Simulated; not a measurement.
**Geometry relaxation, with input and output: Rh (part 3 of 4)**

The same run, continued: Rh (slab, 24 atoms in the cell); DFT PBE+D3(BJ), scalar-relativistic, plane waves, PAW, no spin polarisation; cutoff 420 eV, 6×4×1 k-mesh, Gaussian smearing of 0.1 eV. The structure derives from an entry of the Crystallography Open Database. The input holds or restrains some coordinates.

Geometry of the input (Å; fractional positions):
```
5.3646  0.0000  0.0000
0.0000  7.5867  0.0000
0.0000  0.0000  23.7058
Rh 0.2500  0.2500  0.3586
Rh 0.2500  0.7500  0.3586
Rh 0.7500  0.2500  0.3586
Rh 0.7500  0.7500  0.3586
Rh 0.5000  0.5000  0.4151
Rh 0.5000  0.0000  0.4151
Rh 0.0000  0.5000  0.4151
Rh 0.0000  0.0000  0.4151
Rh 0.7500  0.7500  0.4717
Rh 0.7500  0.2500  0.4717
Rh 0.2500  0.7500  0.4717
Rh 0.2500  0.2500  0.4717
Rh 0.0000  0.0000  0.5283
Rh 0.0000  0.5000  0.5283
Rh 0.5000  0.0000  0.5283
Rh 0.5000  0.5000  0.5283
Rh 0.2500  0.2500  0.5849
Rh 0.2500  0.7500  0.5849
Rh 0.7500  0.2500  0.5849
Rh 0.7500  0.7500  0.5849
Rh 0.5000  0.5000  0.6414
Rh 0.5000  0.0000  0.6414
Rh 0.0000  0.5000  0.6414
Rh 0.0000  0.0000  0.6414
```

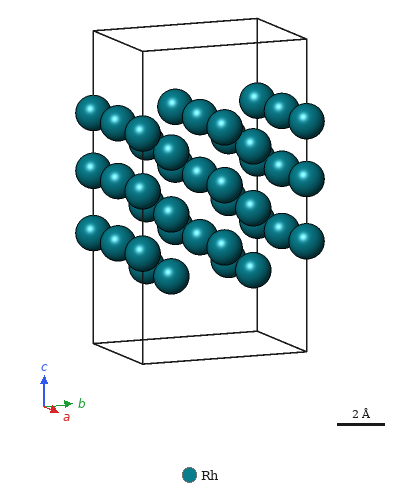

*The geometry at step 2 of the log (spheres-only view of the cell of the calculation, with the vacuum cut short, seen slightly off an axis).*

Log, continued:
```
  k-point 1: bands = ["-74.2151", "-74.1833", "-74.1439", "-74.1411", "-74.1295", "-74.1288", "-74.1286", "-74.1139", "-74.1137", "-74.1087", "-74.0919", "-74.0917", "-74.0623", "-74.0530", "-74.0256", "-74.0254", "-73.5560", "-73.5532", "-73.5175", "-73.5173", "-73.4259", "-73.4244", "-73.3873", "-73.3871", "-42.3773", "-42.3761", "-42.3677", "-42.3540", "-42.3280", "-42.3233", "-42.3184", "-42.2909", "-42.2797", "-42.2758", "-42.2455", "-42.2367", "-42.1859", "-42.1802", "-42.1244", "-42.1068",
      "-42.0988", "-42.0672", "-42.0540", "-42.0257", "-42.0154", "-41.9688", "-41.9631", "-41.9601", "-41.9550", "-41.9428", "-41.9355", "-41.9243", "-41.9167", "-41.9148", "-41.8862", "-41.8796", "-41.8752", "-41.8746", "-41.8656", "-41.8488", "-41.8387", "-41.8278", "-41.8239", "-41.8230", "-41.8225", "-41.8012", "-41.7970", "-41.7820", "-41.7621", "-41.7599", "-41.7561", "-41.7085", "-41.6519", "-41.6389", "-41.5628", "-41.5537", "-41.3809", "-41.3800", "-41.3718", "-41.3614",
      "-41.3596", "-41.3537", "-41.3447", "-41.3423", "-41.3313", "-41.3211", "-41.2521", "-41.2484", "-41.2402", "-41.2382", "-41.2376", "-41.2297", "-41.2179", "-41.2162", "-41.2141", "-41.2104", "-2.5448", "-1.3651", "-1.2761", "-1.2514", "-1.2393", "-1.2117", "-1.1538", "-1.0053", "-0.9680", "-0.9502", "-0.9119", "-0.8700", "-0.7849", "-0.7240", "-0.5785", "-0.4264", "-0.3709", "-0.3396", "-0.3137", "-0.2380", "-0.2014", "-0.1591", "-0.0905", "-0.0862",
      "-0.0048", "0.0395", "0.1247", "0.1758", "0.6243", "0.6500", "0.6721", "0.7921", "0.8060", "0.8064", "0.8119", "0.8925", "1.0518", "1.1280", "1.3598", "1.4076", "1.4350", "1.4616", "1.4879", "1.5523", "1.5676", "1.5849", "1.5892", "1.6473", "1.7697", "1.8120", "1.8353", "1.8840", "1.9071", "1.9364", "1.9871", "2.0075", "2.0164", "2.0339", "2.1263", "2.1493", "2.1644", "2.2044", "2.2408", "2.3362",
      "2.3373", "2.5645", "2.5696", "2.5891", "2.6337", "2.6703", "2.8293", "2.9162", "3.0070", "3.0456", "3.0657", "3.0911", "3.0935", "3.1339", "3.1618", "3.3560", "3.5481", "3.5735", "3.6542", "3.6865", "3.6889", "3.7028", "3.7898", "3.8162", "3.8597", "3.9210", "3.9361", "3.9531", "4.1694", "4.1968", "4.2008", "4.2833", "4.3225", "4.3311", "4.3786", "4.3872", "4.5330", "4.5854", "4.5882", "4.6642",
      "4.7584", "4.7728", "4.7883", "4.8413", "4.8902", "4.9028", "4.9299", "4.9395", "4.9817", "5.0783", "5.1089", "5.1124", "5.1263", "5.2715", "5.2805", "5.2818", "5.3610", "5.3638", "5.3799", "5.4391", "5.4626", "5.4641", "5.5014", "6.0795", "6.3993", "6.7124", "7.1211", "7.1350", "7.7928", "7.8286", "8.0295", "8.2033", "8.2574", "8.3685", "8.3706", "8.3924", "8.9004", "8.9593", "9.2422", "9.2692",
      "9.3578", "9.4348", "10.4848", "10.6192", "10.6358"]
  k-point 2: bands = ["-74.2021", "-74.2021", "-74.1404", "-74.1404", "-74.1287", "-74.1287", "-74.1183", "-74.1183", "-74.1138", "-74.1138", "-74.0918", "-74.0918", "-74.0576", "-74.0576", "-74.0255", "-74.0255", "-73.5546", "-73.5546", "-73.5174", "-73.5174", "-73.4252", "-73.4252", "-73.3872", "-73.3872", "-42.3412", "-42.3412", "-42.3376", "-42.3376", "-42.3304", "-42.3304", "-42.3225", "-42.3225", "-42.3024", "-42.3024", "-42.2595", "-42.2595", "-42.2193", "-42.2193", "-42.0989", "-42.0989",
      "-42.0756", "-42.0756", "-42.0233", "-42.0233", "-41.9765", "-41.9765", "-41.9683", "-41.9683", "-41.9539", "-41.9539", "-41.9174", "-41.9174", "-41.9171", "-41.9171", "-41.9001", "-41.9001", "-41.8699", "-41.8699", "-41.8532", "-41.8532", "-41.8389", "-41.8389", "-41.8372", "-41.8372", "-41.8045", "-41.8045", "-41.7730", "-41.7730", "-41.7669", "-41.7669", "-41.7296", "-41.7296", "-41.6484", "-41.6484", "-41.5600", "-41.5600", "-41.3765", "-41.3765", "-41.3718", "-41.3718",
      "-41.3566", "-41.3566", "-41.3428", "-41.3428", "-41.3262", "-41.3262", "-41.2504", "-41.2504", "-41.2381", "-41.2381", "-41.2359", "-41.2359", "-41.2151", "-41.2151", "-41.2133", "-41.2133", "-2.0217", "-2.0217", "-1.2005", "-1.2005", "-0.9830", "-0.9830", "-0.9019", "-0.9019", "-0.8650", "-0.8650", "-0.7723", "-0.7723", "-0.7155", "-0.7155", "-0.6948", "-0.6948", "-0.5712", "-0.5712", "-0.5629", "-0.5629", "-0.4454", "-0.4454", "-0.2544", "-0.2544",
      "0.0282", "0.0282", "0.3083", "0.3083", "0.4169", "0.4169", "0.6156", "0.6156", "0.7573", "0.7573", "0.7838", "0.7838", "1.2176", "1.2176", "1.2610", "1.2610", "1.5382", "1.5382", "1.6771", "1.6771", "1.7118", "1.7118", "1.7821", "1.7821", "1.9167", "1.9167", "1.9967", "1.9967", "1.9978", "1.9978", "2.0905", "2.0905", "2.1158", "2.1158", "2.1471", "2.1471", "2.2680", "2.2680", "2.3408", "2.3408",
      "2.4700", "2.4700", "2.7002", "2.7002", "2.8905", "2.8905", "2.9288", "2.9288", "3.0183", "3.0183", "3.0300", "3.0300", "3.0520", "3.0520", "3.3506", "3.3506", "3.3649", "3.3649", "3.3985", "3.3985", "3.4822", "3.4822", "3.9007", "3.9007", "3.9269", "3.9269", "3.9732", "3.9732", "4.0040", "4.0040", "4.1261", "4.1261", "4.1737", "4.1737", "4.2178", "4.2178", "4.2577", "4.2577", "4.3967", "4.3967",
      "4.6930", "4.6930", "4.7028", "4.7028", "4.7940", "4.7940", "4.8791", "4.8791", "5.0833", "5.0833", "5.2682", "5.2682", "5.3098", "5.3098", "5.3132", "5.3132", "5.4091", "5.4091", "5.4157", "5.4157", "5.4488", "5.4488", "6.1723", "6.1723", "6.6595", "6.6595", "7.5736", "7.5736", "7.6042", "7.6042", "8.1700", "8.1700", "8.7932", "8.7932", "8.7951", "8.7951", "8.8195", "8.8195", "9.6225", "9.6225",
      "9.8515", "9.8515", "10.1861", "10.1861", "10.2743"]
  k-point 11: bands = ["-74.1706", "-74.1706", "-74.1706", "-74.1706", "-74.1200", "-74.1200", "-74.1200", "-74.1200", "-74.1071", "-74.1071", "-74.1071", "-74.1071", "-74.0415", "-74.0415", "-74.0415", "-74.0415", "-73.5360", "-73.5360", "-73.5360", "-73.5360", "-73.4062", "-73.4062", "-73.4062", "-73.4062", "-42.2786", "-42.2786", "-42.2786", "-42.2786", "-42.2660", "-42.2660", "-42.2660", "-42.2660", "-42.2186", "-42.2186", "-42.2186", "-42.2186", "-42.1146", "-42.1146", "-42.1146", "-42.1146",
      "-42.0773", "-42.0773", "-42.0773", "-42.0773", "-42.0207", "-42.0207", "-42.0207", "-42.0207", "-41.9480", "-41.9480", "-41.9480", "-41.9480", "-41.9249", "-41.9249", "-41.9249", "-41.9249", "-41.8855", "-41.8855", "-41.8855", "-41.8855", "-41.8768", "-41.8768", "-41.8768", "-41.8768", "-41.8106", "-41.8106", "-41.8106", "-41.8106", "-41.7823", "-41.7823", "-41.7823", "-41.7823", "-41.5038", "-41.5038", "-41.5038", "-41.5038", "-41.3977", "-41.3977", "-41.3977", "-41.3977",
      "-41.3604", "-41.3604", "-41.3604", "-41.3604", "-41.3572", "-41.3572", "-41.3572", "-41.3572", "-41.2360", "-41.2360", "-41.2360", "-41.2360", "-41.2306", "-41.2306", "-41.2306", "-41.2306", "-1.0038", "-1.0038", "-1.0038", "-1.0038", "-0.4788", "-0.4788", "-0.4788", "-0.4788", "-0.3478", "-0.3478", "-0.3478", "-0.3478", "-0.1746", "-0.1746", "-0.1746", "-0.1746", "0.1785", "0.1785", "0.1785", "0.1785", "0.2548", "0.2548", "0.2548", "0.2548",
      "0.3312", "0.3312", "0.3312", "0.3312", "0.6406", "0.6406", "0.6406", "0.6406", "0.8347", "0.8347", "0.8347", "0.8347", "1.0051", "1.0051", "1.0051", "1.0051", "1.1629", "1.1629", "1.1629", "1.1629", "1.4326", "1.4326", "1.4326", "1.4326", "1.7950", "1.7950", "1.7950", "1.7950", "1.8461", "1.8461", "1.8461", "1.8461", "2.1459", "2.1459", "2.1459", "2.1459", "2.2613", "2.2613", "2.2613", "2.2613",
      "2.3168", "2.3168", "2.3168", "2.3168", "2.3934", "2.3934", "2.3934", "2.3934", "2.8720", "2.8720", "2.8720", "2.8720", "3.0183", "3.0183", "3.0183", "3.0183", "3.2477", "3.2477", "3.2477", "3.2477", "3.3182", "3.3182", "3.3182", "3.3182", "3.3425", "3.3425", "3.3425", "3.3425", "3.3803", "3.3803", "3.3803", "3.3803", "3.8721", "3.8721", "3.8721", "3.8721", "4.0627", "4.0627", "4.0627", "4.0627",
      "4.2747", "4.2747", "4.2747", "4.2747", "4.4011", "4.4011", "4.4011", "4.4011", "4.9567", "4.9567", "4.9567", "4.9567", "5.0652", "5.0652", "5.0652", "5.0652", "5.1682", "5.1682", "5.1682", "5.1682", "5.2123", "5.2123", "5.2123", "5.2123", "6.5045", "6.5045", "6.5045", "6.5045", "8.1328", "8.1328", "8.1328", "8.1328", "9.5483", "9.5483", "9.5483", "9.5483", "9.9386", "9.9386", "9.9386", "9.9386",
      "10.6819", "10.6819", "10.6819", "10.6819", "11.1332"]
--- Relaxed structure (4 steps of the walk, 4 accepted, 0 SCFs on fresh bases) ---
  F+E_penalty+E_count = -153667.99425642 eV   max|allowed force component| = 8.823e-3 eV/Å
  atoms:
    - { symbol: Rh, position: [0.25, 0.25, 0.358562089] }
    - { symbol: Rh, position: [0.25, 0.75, 0.358562089] }
    - { symbol: Rh, position: [0.7499999999999999, 0.25, 0.358562089] }
    - { symbol: Rh, position: [0.7499999999999999, 0.75, 0.358562089] }
    - { symbol: Rh, position: [0.5, 0.5, 0.41513725339999996] }
    - { symbol: Rh, position: [0.5, 0.0, 0.41513725339999996] }
    - { symbol: Rh, position: [0.0, 0.5, 0.41513725339999996] }
    - { symbol: Rh, position: [0.0, 0.0, 0.41513725339999996] }
    - { symbol: Rh, position: [0.7499999999999999, 0.75, 0.47171241779999995] }
    - { symbol: Rh, position: [0.7499999999999999, 0.25, 0.47171241779999995] }
    - { symbol: Rh, position: [0.25, 0.75, 0.47171241779999995] }
    - { symbol: Rh, position: [0.25, 0.25, 0.47171241779999995] }
    - { symbol: Rh, position: [-3.549728918288801e-35, 1.2891056222609374e-36, 0.5288849382546063] }
    - { symbol: Rh, position: [1.6810814975994866e-35, 0.5, 0.5288849382546063] }
    - { symbol: Rh, position: [0.5, 5.453908401873197e-37, 0.5288849382546063] }
    - { symbol: Rh, position: [0.5, 0.5, 0.5288849382546063] }
    - { symbol: Rh, position: [0.25, 0.25, 0.5854601077712231] }
    - { symbol: Rh, position: [0.25, 0.75, 0.5854601077712231] }
    - { symbol: Rh, position: [0.7499999999999999, 0.25, 0.5854601077712231] }
    - { symbol: Rh, position: [0.7499999999999999, 0.75, 0.5854601077712231] }
    - { symbol: Rh, position: [0.5, 0.5, 0.6376497675282123] }
    - { symbol: Rh, position: [0.5, -1.6175796510101187e-36, 0.6376497675282123] }
    - { symbol: Rh, position: [-1.5706454868082794e-35, 0.5, 0.6376497675282123] }
    - { symbol: Rh, position: [2.0194013401820734e-35, 9.916197094314904e-38, 0.6376497675282123] }
```

Trajectory as extended XYZ (Å, eV, eV/Å), 4 frames, from step=1 to step=4:
```
24
Lattice="5.3646 0.0000 0.0000 0.0000 7.5867 0.0000 0.0000 0.0000 23.7058" Properties=species:S:1:pos:R:3:forces:R:3 step=1 energy=-153667.78163
Rh    1.3412    1.8967    8.5000    0.0000   0.0000   0.9514
Rh    1.3412    5.6901    8.5000    0.0000   0.0000   0.9514
Rh    4.0235    1.8967    8.5000    0.0000   0.0000   0.9514
Rh    4.0235    5.6901    8.5000    0.0000   0.0000   0.9514
Rh    2.6823    3.7934    9.8412    0.0000   0.0000  -0.4396
Rh    2.6823    0.0000    9.8412    0.0000   0.0000  -0.4396
Rh    0.0000    3.7934    9.8412    0.0000   0.0000  -0.4396
Rh    0.0000    0.0000    9.8412    0.0000   0.0000  -0.4396
Rh    4.0235    5.6901   11.1823    0.0000   0.0000  -0.5627
Rh    4.0235    1.8967   11.1823    0.0000   0.0000  -0.5627
Rh    1.3412    5.6901   11.1823    0.0000   0.0000  -0.5627
Rh    1.3412    1.8967   11.1823    0.0000   0.0000  -0.5627
Rh    0.0000    0.0000   12.5235    0.0000   0.0000   0.5627
Rh    0.0000    3.7934   12.5235    0.0000   0.0000   0.5627
Rh    2.6823    0.0000   12.5235    0.0000   0.0000   0.5627
Rh    2.6823    3.7934   12.5235    0.0000   0.0000   0.5627
Rh    1.3412    1.8967   13.8646    0.0000   0.0000   0.4396
Rh    1.3412    5.6901   13.8646    0.0000   0.0000   0.4396
Rh    4.0235    1.8967   13.8646    0.0000   0.0000   0.4396
Rh    4.0235    5.6901   13.8646    0.0000   0.0000   0.4396
Rh    2.6823    3.7934   15.2058    0.0000   0.0000  -0.9514
Rh    2.6823    0.0000   15.2058    0.0000   0.0000  -0.9514
Rh    0.0000    3.7934   15.2058    0.0000   0.0000  -0.9514
Rh    0.0000    0.0000   15.2058    0.0000   0.0000  -0.9514
24
Lattice="5.3646 0.0000 0.0000 0.0000 7.5867 0.0000 0.0000 0.0000 23.7058" Properties=species:S:1:pos:R:3:forces:R:3 step=2 energy=-153667.87192
Rh    1.3412    1.8967    8.5000    0.0000   0.0000   0.9838
Rh    1.3412    5.6901    8.5000    0.0000   0.0000   0.9838
Rh    4.0235    1.8967    8.5000    0.0000   0.0000   0.9838
Rh    4.0235    5.6901    8.5000    0.0000   0.0000   0.9838
Rh    2.6823    3.7934    9.8412    0.0000   0.0000  -0.4183
Rh    2.6823    0.0000    9.8412    0.0000   0.0000  -0.4183
Rh    0.0000    3.7934    9.8412    0.0000   0.0000  -0.4183
Rh    0.0000    0.0000    9.8412    0.0000   0.0000  -0.4183
Rh    4.0235    5.6901   11.1823    0.0000   0.0000  -0.7191
Rh    4.0235    1.8967   11.1823    0.0000   0.0000  -0.7191
Rh    1.3412    5.6901   11.1823    0.0000   0.0000  -0.7191
Rh    1.3412    1.8967   11.1823    0.0000   0.0000  -0.7191
Rh    0.0000    0.0000   12.5372    0.0000   0.0000  -0.5943
Rh    0.0000    3.7934   12.5372    0.0000   0.0000  -0.5943
Rh    2.6823    0.0000   12.5372    0.0000   0.0000  -0.5943
Rh    2.6823    3.7934   12.5372    0.0000   0.0000  -0.5943
Rh    1.3412    1.8967   13.8608    0.0000   0.0000  -0.1271
Rh    1.3412    5.6901   13.8608    0.0000   0.0000  -0.1271
Rh    4.0235    1.8967   13.8608    0.0000   0.0000  -0.1271
Rh    4.0235    5.6901   13.8608    0.0000   0.0000  -0.1271
Rh    2.6823    3.7934   15.0401    0.0000   0.0000   0.8743
Rh    2.6823    0.0000   15.0401    0.0000   0.0000   0.8743
Rh    0.0000    3.7934   15.0401    0.0000   0.0000   0.8743
Rh    0.0000    0.0000   15.0401    0.0000   0.0000   0.8743
24
Lattice="5.3646 0.0000 0.0000 0.0000 7.5867 0.0000 0.0000 0.0000 23.7058" Properties=species:S:1:pos:R:3:forces:R:3 step=3 energy=-153667.99347
Rh    1.3412    1.8967    8.5000    0.0000   0.0000   0.9763
Rh    1.3412    5.6901    8.5000    0.0000   0.0000   0.9763
Rh    4.0235    1.8967    8.5000    0.0000   0.0000   0.9763
Rh    4.0235    5.6901    8.5000    0.0000   0.0000   0.9763
Rh    2.6823    3.7934    9.8412    0.0000   0.0000  -0.3792
Rh    2.6823    0.0000    9.8412    0.0000   0.0000  -0.3792
Rh    0.0000    3.7934    9.8412    0.0000   0.0000  -0.3792
Rh    0.0000    0.0000    9.8412    0.0000   0.0000  -0.3792
Rh    4.0235    5.6901   11.1823    0.0000   0.0000  -0.5881
Rh    4.0235    1.8967   11.1823    0.0000   0.0000  -0.5881
Rh    1.3412    5.6901   11.1823    0.0000   0.0000  -0.5881
Rh    1.3412    1.8967   11.1823    0.0000   0.0000  -0.5881
Rh    0.0000    0.0000   12.5398    0.0000   0.0000  -0.0653
Rh    0.0000    3.7934   12.5398    0.0000   0.0000  -0.0653
Rh    2.6823    0.0000   12.5398    0.0000   0.0000  -0.0653
Rh    2.6823    3.7934   12.5398    0.0000   0.0000  -0.0653
Rh    1.3412    1.8967   13.8780    0.0000   0.0000   0.0015
Rh    1.3412    5.6901   13.8780    0.0000   0.0000   0.0015
Rh    4.0235    1.8967   13.8780    0.0000   0.0000   0.0015
Rh    4.0235    5.6901   13.8780    0.0000   0.0000   0.0015
Rh    2.6823    3.7934   15.1118    0.0000   0.0000   0.0564
Rh    2.6823    0.0000   15.1118    0.0000   0.0000   0.0564
Rh    0.0000    3.7934   15.1118    0.0000   0.0000   0.0564
Rh    0.0000    0.0000   15.1118    0.0000   0.0000   0.0564
```

Run time: a run of the PBE+D3(BJ) relaxation behind this (24 atoms in its input) took 13 min on 4 threads of Arm Neoverse N1, with a peak memory of 5 GiB. Launch command: `dft run input.yaml --threads 4 --pin off --max-ram 10240MiB --backend cpu --events-out ev --progress --plain --runs-dir out`. The host was shared with other jobs. The program was a development build.
